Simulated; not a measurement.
**Single-point calculation, with input and output: Ge16H6C2SO (part 1 of 2)**

System: Ge16H6C2SO (slab, 26 atoms in the cell).
Method: DFT PBE+D3(BJ), scalar-relativistic, plane waves, PAW, no spin polarisation.

The structure derives from an entry of the Crystallography Open Database. It belongs to a series of runs on one base structure; here: the whole at its places in the relaxed adsorbed structure. Figures and captions count atoms from 1; the log counts them from 0 in places.

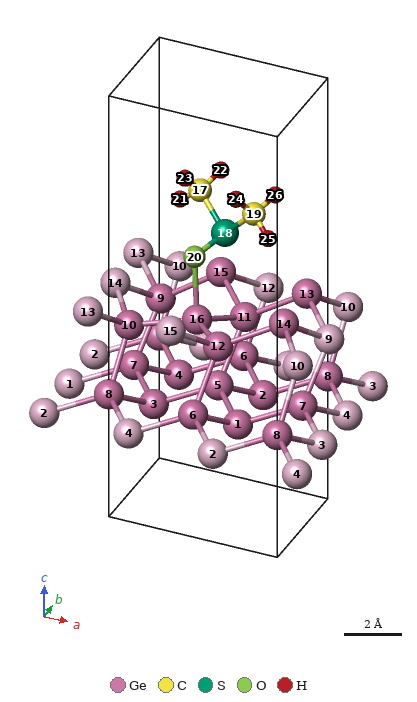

*The structure (ball-and-stick view of the cell of the calculation, with the vacuum cut short, seen slightly off an axis; neighbours outside the cell are drawn fainter; atoms are numbered from 1 in the order of the input).*

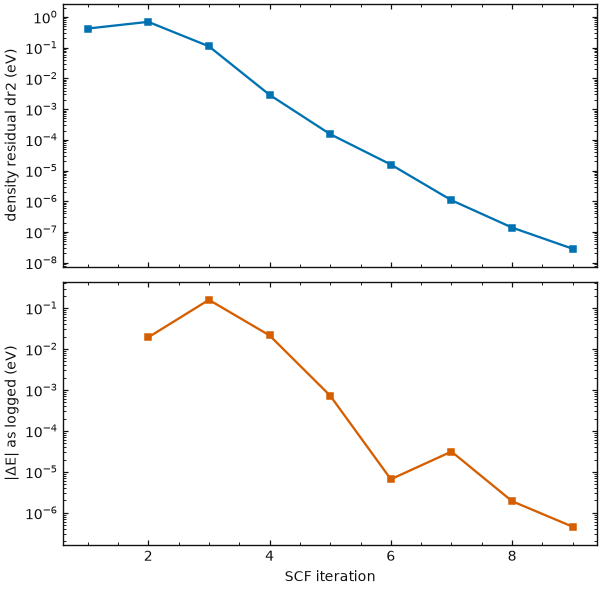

*Convergence of the self-consistent field: density residual dr2 and size of the energy change against the SCF iteration.*

The residual falls almost steadily, with no more than small rises.

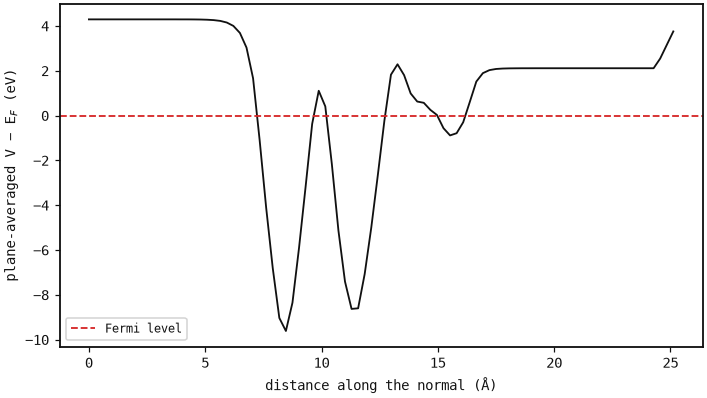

*Plane average of the electrostatic potential energy of an electron across the cell, from the Fermi level.*

The vacuum level lies 2.12 eV above the Fermi level on the upper side and 4.30 eV on the lower.

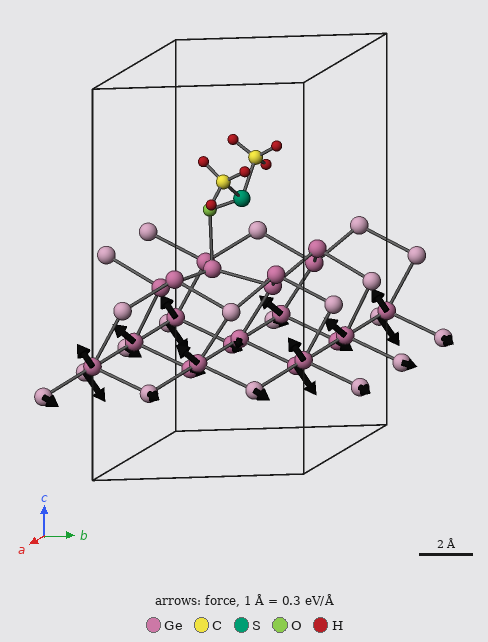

*Forces on the atoms as black arrows (ball-and-stick view of the cell of the calculation, with the vacuum cut short, seen slightly off an axis; neighbours outside the cell are drawn fainter); the smallest are left out.*

The largest act on Ge2 (0.41 eV/Å); Ge7, Ge8 (0.34 eV/Å); Ge6 (0.33 eV/Å); Ge4 (0.22 eV/Å), among others. Atoms are counted from 1 in the order of the input and aren't labelled in the picture. The geometry is not a stationary point of this energy.

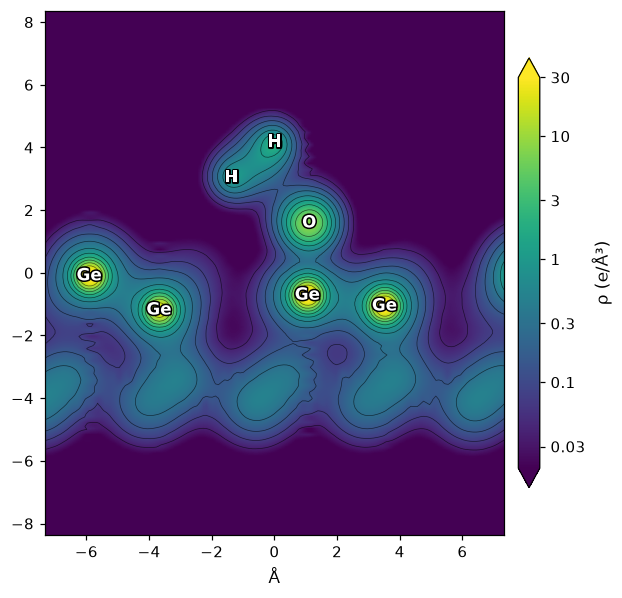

*Valence electron density on the (110) plane of the calculation cell, a cut from vacuum to vacuum.*

Atoms in the plane: Ge, O and H. Ge–O (2.31 Å): the density is about 0.32 e/Å³ at the midpoint. Ge–Ge (2.48 Å): ρ at the midpoint is about 0.47 e/Å³. Ge–Ge (2.48 Å): the density is about 0.47 e/Å³ at the midpoint. The density dies away to nearly zero in the vacuum. The plotted fields are those of the smooth pseudo-waves, so they aren't physical inside the PAW spheres.

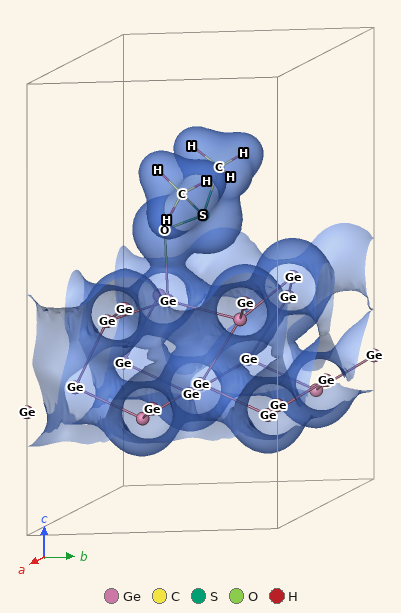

*Isosurface of the valence pseudo-density at 0.2 e/Å³ (blue), seen slightly off an axis. Sticks mark near contacts.*

At this value the density is joined into sheets; it holds about 90 % of the electrons treated as valence (semicore included). On the grid the lowest density along these lines, outside the cores, is 1.9 e/Å³ (C–H, 1.10 Å), 1.8 e/Å³ (S–O, 1.53 Å), 1.3 e/Å³ (C–S, 1.81 Å) and 0.31 e/Å³ (Ge–O, 2.31 Å).

The input that produced these results follows, with the program's output.

The input:
```yaml
crystal:
  lattice:
    - [8.0601468051, 0.0, 0.0]
    - [-4.0300734025, 6.9802918914, 0.0]
    - [0.0, 0.0, 25.4049764426]
  atoms:
    - { symbol: Ge, position: [0.6666666667, 0.3333333333, 0.314898934] }
    - { symbol: Ge, position: [0.6666666667, 0.8333333333, 0.314898934] }
    - { symbol: Ge, position: [0.1666666667, 0.3333333333, 0.314898934] }
    - { symbol: Ge, position: [0.1666666667, 0.8333333333, 0.314898934] }
    - { symbol: Ge, position: [0.5, 0.5, 0.3472798059] }
    - { symbol: Ge, position: [0.5, 0.0, 0.3472798059] }
    - { symbol: Ge, position: [0.0, 0.5, 0.3472798059] }
    - { symbol: Ge, position: [0.0, 0.0, 0.3472798059] }
    - { symbol: Ge, position: [0.0992020611, 0.695865942, 0.4318999216] }
    - { symbol: Ge, position: [0.0697561142, 0.1699005483, 0.4364263668] }
    - { symbol: Ge, position: [0.5984466211, 0.6956139831, 0.4345075076] }
    - { symbol: Ge, position: [0.5991623695, 0.1649336339, 0.4369966871] }
    - { symbol: Ge, position: [0.9237651323, 0.8396430009, 0.4748985875] }
    - { symbol: Ge, position: [0.930554879, 0.3612996597, 0.4726204799] }
    - { symbol: Ge, position: [0.4157456967, 0.8354419763, 0.4764797466] }
    - { symbol: Ge, position: [0.421311251, 0.339641102, 0.4505431692] }
    - { symbol: C, position: [0.3828450796, 0.5297801301, 0.6177014849] }
    - { symbol: S, position: [0.532160877, 0.5233228357, 0.5656974283] }
    - { symbol: C, position: [0.7095277761, 0.5054806372, 0.6048351961] }
    - { symbol: O, position: [0.4115064605, 0.3237814861, 0.5412937769] }
    - { symbol: H, position: [0.2632926722, 0.5321114812, 0.5977870231] }
    - { symbol: H, position: [0.4661906524, 0.6623679879, 0.6402730174] }
    - { symbol: H, position: [0.3314959141, 0.402310884, 0.6426099601] }
    - { symbol: H, position: [0.6391005725, 0.3836083501, 0.6319046663] }
    - { symbol: H, position: [0.7999195079, 0.483768156, 0.5764562686] }
    - { symbol: H, position: [0.7958097341, 0.6413989711, 0.6257467176] }
basis:
  ecutwfc: 420
kpoints:
  mp_grid: { grid: [3, 3, 1] }
hamiltonian:
  xc: pbe
  dispersion: d3bj
scf:
  occupations: { method: gaussian, width: 0.1 }
output:
  forces: true
  eigenvalues: true
  write_density: true
  volumetric_format: npy
efield:
  axis: 3
  dipole_correction: true
  ramp_width: 0.04
```

Launched with:
```bash
dft run input.yaml --threads 4 --pin off --max-ram 10240MiB --backend cpu --events-out ev --progress --plain --runs-dir out
```

What the program printed:
```
Engine: dft, x86_64-unknown-linux-gnu
Pseudopotentials: kind: paw
Pseudopotential: Ge, paw, valence charge 14, recommended cutoff 420 eV (normal), Ge.paw
Pseudopotential: C, paw, valence charge 4, recommended cutoff 420 eV (normal), C.paw
Pseudopotential: S, paw, valence charge 6, recommended cutoff 420 eV (normal), S.paw
Pseudopotential: O, paw, valence charge 6, recommended cutoff 420 eV (normal), O.paw
Pseudopotential: H, paw, valence charge 1, recommended cutoff 420 eV (normal), H.paw
Functional definition: PBE
  parameter kappa = 0.804
  parameter beta = 0.06672455060314922
  exchange = pbe_x(kappa = kappa, mu = beta*pi^2/3)
  correlation = pbe_c(beta = beta)
Crystal: 26 atoms, lattice volume = 1429.339 Å³
Basis set: ecut = 420 eV, 28015 PW (Γ), exchange–correlation on 108×108×360 points (8 copies of the dense FFT grid, shifted against one another)
Bands: 151, of which v1, the nominal top of the filled ones, is band 125 counted from 1 (124 counted from 0)
Symmetry: 1 space group operations
Space group: P1 (ITA 1), of the structure as read, at distance tolerance 1.1e-4 Å
k-points: 5 of 9 (time reversal used)
Non-local potential: Ge, projectors of the file, l = 0: 2, l = 1: 2, l = 2: 3, l = 3: 1
Non-local potential: C, projectors of the file, l = 0: 2, l = 1: 2, l = 2: 1
Non-local potential: S, projectors of the file, l = 0: 2, l = 1: 2, l = 2: 2
Non-local potential: O, projectors of the file, l = 0: 2, l = 1: 2, l = 2: 1
Non-local potential: H, projectors of the file, l = 0: 2, l = 1: 1
PAW form: soft (Blöchl's): semilocal exchange-correlation on the pseudo side does not see the compensation charge
PAW one-centre angular grid: Ge, 590 points (default); XC on 64 Gauss nodes
PAW one-centre angular grid: C, 110 points (default); XC on 64 Gauss nodes
PAW one-centre angular grid: S, 110 points (default); XC on 64 Gauss nodes
PAW one-centre angular grid: O, 110 points (default); XC on 64 Gauss nodes
PAW one-centre angular grid: H, 110 points (default); XC on 64 Gauss nodes
Initial density: superposition of atomic densities (neutral atoms: chi_scale 0, normalization atom), corrected by the library's trained network
Initial wavefunctions: pseudopotential atomic-orbital guess
Functional: x = pbe(κ = 0.804, μ = 0.2195149727645171), c = pbe(β = 0.06672455060314922)
SCF iter   1: F=—  HF=-70784.830893 eV  |F-HF|=—  |Δ(HF+E_count)|=         —  Δρ=2.35e-3  dr2=4.20e-1  ethr=1.77e-3  p=0.180 e·Å  D=2.28e-2 V/Å  ΔV_dip=-0.58 eV  dr2_dipole=8.86e-2  V_vac-E_F(+/−)=3.69/4.27 eV  ⟨swp⟩=6.2  Hψ=2868  notcnv=0  defer=12
efield: sawtooth ramp at fractional position 0.9588 (placed from the atoms, in the widest stretch of the axis that holds none; the zero of the levels goes with the place), width 0.0400; the density the first Hamiltonian is built on has a dipole p = 0.180 e·Å; the dipole correction subtracts the counter field D = 2.28e-2 V/Å, which shifts the + side's vacuum level by -0.58 eV against the − side's; the planar-averaged density in the ramp window peaks in size at 8.5e-6 e/Å³
preconditioner: auto → LDOS  [insulator: Δε(μ)=0.278 eV  Ē_g=20.776 eV  σ=0.100 eV  W_gap=0.95  n_scr=214 (ndim 8)  ℏωp=15.5 eV  f_vac=0.645  D(μ)=0.94/eV (n_scr^D=2)  ε∞_Penn≈1.6  β→1.0]
SCF iter   2: F=—  HF=-70784.850225 eV  |F-HF|=—  |Δ(HF+E_count)|=   1.93e-2  Δρ=4.55e-3  dr2=6.94e-1  ethr=1.68e-4  p=0.955 e·Å  D=1.21e-1 V/Å  ΔV_dip=-3.07 eV  dr2_dipole=1.09e-1  V_vac-E_F(+/−)=1.26/4.33 eV  ⟨swp⟩=3.0  Hψ=1306  notcnv=0  defer=94
SCF iter   3: F=—  HF=-70784.691239 eV  |F-HF|=—  |Δ(HF+E_count)|=   1.59e-1  Δρ=2.33e-3  dr2=1.11e-1  ethr=1.68e-4  p=0.618 e·Å  D=7.82e-2 V/Å  ΔV_dip=-1.99 eV  dr2_dipole=1.15e-2  V_vac-E_F(+/−)=2.30/4.29 eV  ⟨swp⟩=3.0  Hψ=1252  notcnv=0  defer=91
SCF iter   4: F=—  HF=-70784.669752 eV  |F-HF|=—  |Δ(HF+E_count)|=   2.15e-2  Δρ=2.76e-4  dr2=2.92e-3  ethr=4.45e-5  p=0.659 e·Å  D=8.34e-2 V/Å  ΔV_dip=-2.12 eV  dr2_dipole=6.65e-5  V_vac-E_F(+/−)=2.18/4.30 eV  ⟨swp⟩=2.0  Hψ=979  notcnv=0  defer=92
SCF iter   5: F=—  HF=-70784.669026 eV  |F-HF|=—  |Δ(HF+E_count)|=   7.26e-4  Δρ=7.89e-5  dr2=1.53e-4  ethr=1.17e-6  p=0.675 e·Å  D=8.55e-2 V/Å  ΔV_dip=-2.17 eV  dr2_dipole=6.49e-6  V_vac-E_F(+/−)=2.13/4.30 eV  ⟨swp⟩=3.0  Hψ=997  notcnv=0  defer=91
SCF iter   6: F=—  HF=-70784.669033 eV  |F-HF|=—  |Δ(HF+E_count)|=   6.61e-6  Δρ=2.70e-5  dr2=1.57e-5  ethr=6.13e-8  p=0.678 e·Å  D=8.59e-2 V/Å  ΔV_dip=-2.18 eV  dr2_dipole=2.22e-7  V_vac-E_F(+/−)=2.12/4.30 eV  ⟨swp⟩=2.2  Hψ=894  notcnv=0  defer=91
SCF iter   7: F=—  HF=-70784.669002 eV  |F-HF|=—  |Δ(HF+E_count)|=   3.13e-5  Δρ=7.84e-6  dr2=1.08e-6  ethr=6.27e-9  p=0.678 e·Å  D=8.59e-2 V/Å  ΔV_dip=-2.18 eV  dr2_dipole=1.09e-7  V_vac-E_F(+/−)=2.12/4.30 eV  ⟨swp⟩=2.0  Hψ=909  notcnv=0  defer=91
SCF iter   8: F=—  HF=-70784.669004 eV  |F-HF|=—  |Δ(HF+E_count)|=   1.92e-6  Δρ=2.78e-6  dr2=1.39e-7  ethr=4.30e-10  p=0.678 e·Å  D=8.59e-2 V/Å  ΔV_dip=-2.18 eV  dr2_dipole=4.17e-9  V_vac-E_F(+/−)=2.12/4.30 eV  ⟨swp⟩=2.0  Hψ=903  notcnv=0  defer=91
SCF iter   9: F=-70784.669004 eV  HF=-70784.669004 eV  |F-HF|=8.07e-8  |Δ(HF+E_count)|=   4.57e-7  Δρ=1.04e-6  dr2=2.84e-8  ethr=4.00e-11  p=0.678 e·Å  D=8.59e-2 V/Å  ΔV_dip=-2.18 eV  dr2_dipole=7.02e-10  V_vac-E_F(+/−)=2.12/4.30 eV  ⟨swp⟩=14.8  Hψ=3608  notcnv=0
SCF 1 converged in 9 iterations: F = -70784.669004 eV  dr2 = 2.84e-8
  greatest PAW one-centre occupation: 0.998 electrons in one spin orbital (limit 2), on the Ge atom at site 15 (counted from 0), in its partial waves of l = 2
SCF converged after 9 iterations
Free energy (F): -70784.669004 eV
Harris-Foulkes:  -70784.669004 eV  (|F-HF|=8.07e-8)
Internal energy: -70784.663903 eV  (E = F + TS)
E sigma→0 (E₀):  -70784.666454 eV
Entropy (-TS):   -0.005101 eV (-0.196 meV/atom)
Fermi energy:    0.244640 eV
Dipole field:    D = 0.085849 V/Å  (p = 0.678123 e·Å, saw-weighted, corrected)
Work function:   Φ+ = 2.1167 eV   Φ− = 4.2977 eV
Levels:          The Fermi level and band energies are counted from a zero that moves with the ramp; work functions are not
```

Cost: the PBE+D3(BJ) single point behind this (26 atoms in its input) took 15 s of wall time on 4 threads of Intel Xeon 6975P-C (Granite Rapids), with a peak memory of 3.9 GiB. The host was shared, so the time is rough. The program was a development build.
